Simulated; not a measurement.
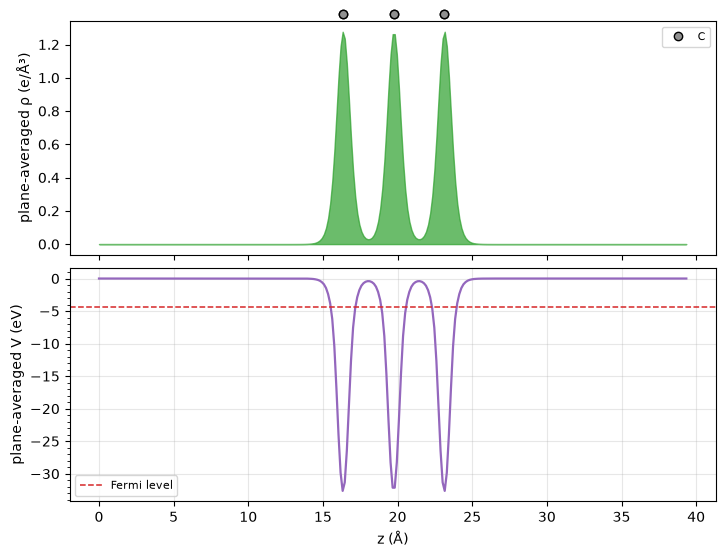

The picture shows: C (slab). Plane average of the electrostatic potential energy of an electron and of the valence pseudo-density across the slab. Circles mark the heights of the atoms.

All numbers below come from DFT HSE06, scalar-relativistic, plane waves, PAW.

Question: How far above the Fermi level of the calculation is the vacuum level?

Answer: 4.4 eV.

Question: What are the slab's thickness and the vacuum gap?

Answer: The outermost nuclei are 6.8 Å apart, in 3 atomic planes; the rest of the cell's height, 32.7 Å, is vacuum.

Cost: a run of the calculation behind this (6 atoms in its input) took 81 s of wall time on 2 threads of Intel Xeon Platinum 8559C (Emerald Rapids). The host was shared, and the program was a development build.
